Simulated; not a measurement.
# Calculations on Si

**1. Scan**

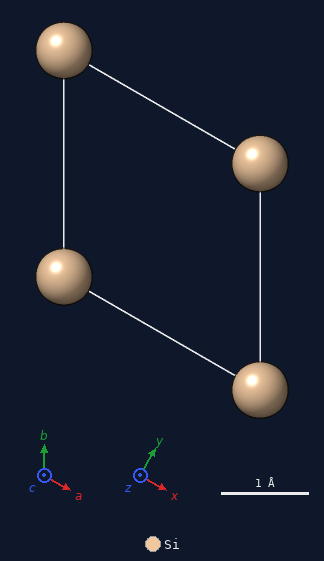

Solid Si (P6/mmm): the cell is strained equally along x and y and separately along z, with the atoms kept at their fractional coordinates. x, y and z are the Cartesian axes of the input. The picture shows the reference cell. Style: ball-and-stick. Shown: the cell of the calculation, along the c axis.

The calculation used DFT r2SCAN, scalar-relativistic, plane waves, PAW. Settings: plane-wave cutoff 500 eV; k-point mesh 24 × 24 × 24; occupations gaussian; smearing width 0.15 eV; no spin polarisation. Energies (free energies at the smearing named) are counted from the relaxed crystal.

```xyz
1
Lattice="2.6290 0.0000 0.0000 -1.3145 2.2768 0.0000 0.0000 0.0000 2.4938" Properties=species:S:1:pos:R:3 pbc="T T T"
Si    0.0000    0.0000    0.0000
```

Question: What energies does the calculation give on a grid with rows −0.050, −0.025, 0.000, 0.025, 0.050 and columns −0.050, −0.025, 0.000, 0.025, 0.050 (strain along x and y; strain along z)?

Answer: Rows: strain along x and y; columns: strain along z; values in meV/atom.

```csv
,−0.050,−0.025,0.000,0.025,0.050
−0.050,140.8,102.6,86.9,89.2,106.5
−0.025,64.1,32.3,22.3,29.5,50.4
0.000,30.8,5.3,0.0,11.8,36.8
0.025,31.1,12.1,11.6,26.6,55.4
0.050,59.2,44.6,49.2,67.4,98.0
```

In pairs of (strain along x and y; strain along z): the lowest computed point lies at (0.000, 0.000) (0.0 meV/atom), the highest at (−0.050, −0.050) (140.8 meV/atom). The valley is tilted: raising the in-plane strain is made harder by raising the strain along z. Over the ranges scanned the energy rises more along the first axis, the in-plane strain. The pressure runs from −11.6 GPa at (0.050, 0.050) to 24.3 GPa at (−0.050, −0.050).

**2. Scan**

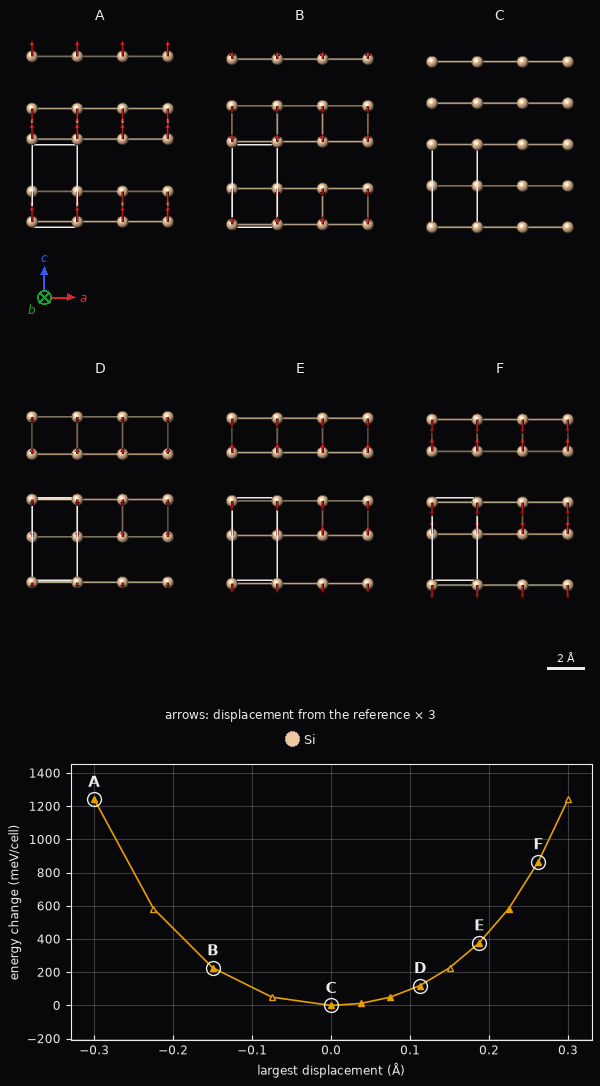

A scan of crystalline Si (P6/mmm): a normal mode of wave vector (0, 1/2, 0) of the primitive cell, folded into a doubled cell, is frozen in with the cell fixed, the amplitude being the largest displacement of an atom. The lettered frames are marked on the plot. Hollow markers are points alike by symmetry, not computed again. A ball-and-stick model of the cell of the calculation, repeated 3 × 3 × 2 with one cell outlined, seen along the b axis. Red arrows: displacements from the reference.

Level of theory: DFT r2SCAN, scalar-relativistic, plane waves, PAW. Settings: plane-wave cutoff 500 eV; k-point mesh 24 × 22 × 14; occupations gaussian; smearing width 0.15 eV; no spin polarisation. Energies (free energies at the smearing named) are counted from the relaxed crystal.

**Read off the main features of the energy profile.**

The harmonic wavenumber of the mode is 285 cm⁻¹, a stable vibration. Of the computed points the lowest is at the amplitude 0.00 Å, 0 meV/cell. At the ends of the scan the energy is 1242 meV/cell (−0.30 Å) and 1242 meV/cell (0.30 Å). The well is symmetric. At the highest point the shortest interatomic distance is 2.13 Å, against 2.49 Å in the reference. The distortion takes the space group from P6/mmm to Pmma.

**3. Energy map**

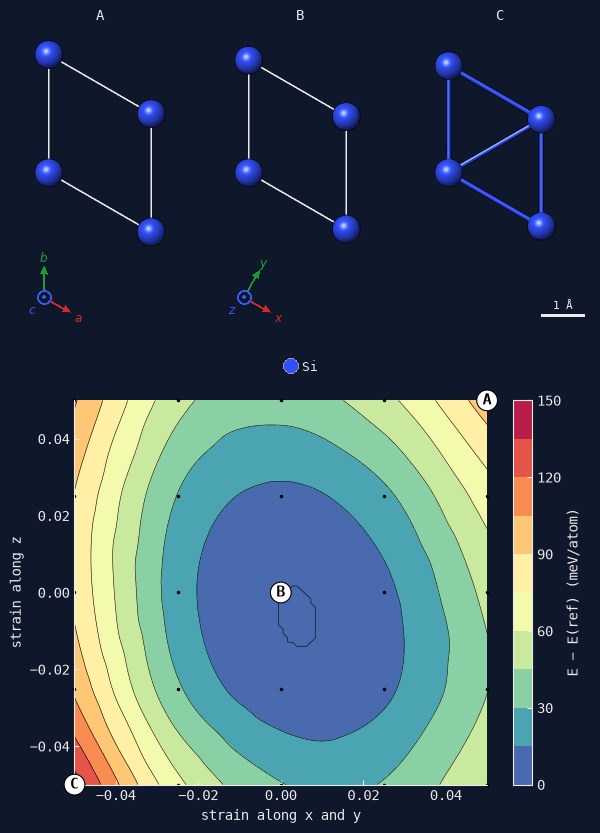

A scan of solid Si (P6/mmm): the cell is strained equally along x and y and separately along z, with the atoms kept at their fractional coordinates. x, y and z are the Cartesian axes of the input. The map is interpolated between the computed points (dots). The lettered frames are marked on it. Style: ball-and-stick. Shown: the cell of the calculation, along the c axis.

Method: DFT r2SCAN, scalar-relativistic, plane waves, PAW. Set-up: plane-wave cutoff 500 eV; k-point mesh 24 × 24 × 24; occupations gaussian; smearing width 0.15 eV; no spin polarisation. Energies (free energies at the smearing named) are counted from the relaxed crystal.

> Where is the lowest point of the map, and what else does it tell?

In pairs of (strain along x and y; strain along z): the lowest computed point lies at (0.000, 0.000) (0.0 meV/atom), the highest at (−0.050, −0.050) (140.8 meV/atom). The valley is tilted: raising the in-plane strain is made harder by raising the strain along z. Over the ranges scanned the energy rises more along the first axis, the in-plane strain. The pressure runs from −11.6 GPa at (0.050, 0.050) to 24.3 GPa at (−0.050, −0.050). The frames lie at A (0.050, 0.050): 98.0 meV/atom, B (0.000, 0.000): 0.0 meV/atom, C (−0.050, −0.050): 140.8 meV/atom.

**4. One mode**

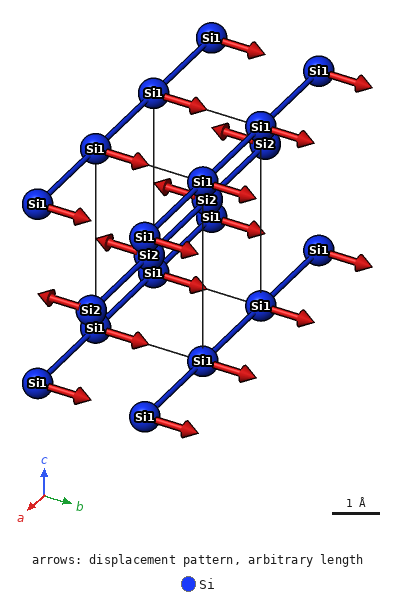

One vibrational mode of crystalline Si at the zone centre of a doubled cell. The red arrows are the displacements of the atoms (eigenvector over the root of the mass), of arbitrary overall length and sign. Style: ball-and-stick. Shown: the cell of the calculation, from a free direction.

Method: DFT r2SCAN, scalar-relativistic, plane waves, PAW.

Input file:
```yaml
crystal:
  lattice:
    - [0.0, 0.0, 2.4937990725]
    - [2.6290009028, 0.0, 0.0]
    - [-1.0e-10, 4.5535631368, 0.0]
  atoms:
    - { symbol: Si, position: [0.0, 0.0, 0.0] }
    - { symbol: Si, position: [0.0, 0.5, 0.5] }
basis:
  ecutwfc: 500
kpoints:
  mp_grid: { grid: [24, 22, 14] }
hamiltonian:
  xc: r2scan
scf:
  occupations: { method: gaussian, width: 0.15 }
output:
  eigenvalues: true
phonons:
  method: fd
  supercell: [1, 1, 1]
  amplitude: 0.02
  eigenvectors: true
  dielectric: false
```

Run as
```bash
dft run input.yaml --threads 2 --pin off --max-ram 5120MiB --backend cpu --events-out ev --progress --plain --runs-dir out
```

Describe the mode and give its frequency.

Answer. This is a non-degenerate mode at 3.19 THz, the lowest level (the three translations aside). All motion is along b of the drawn cell; atoms of one kind move against one another, with no net shift of their sublattice. It changes sign from one half of the doubled cell to the other: it belongs to the zone boundary, q = (0, 1/2, 0) in the reciprocal vectors of the undoubled cell.

Wall-clock times, where recorded: r2SCAN single point (33 runs), 3.2 to 21 s each; r2SCAN phonon run, 71 s. They ran on 2 threads of Intel Xeon Platinum 8488C (Sapphire Rapids). The times give a sense of scale, and aren't a controlled comparison. The hosts were shared, so the times are rough. The program was a development build.
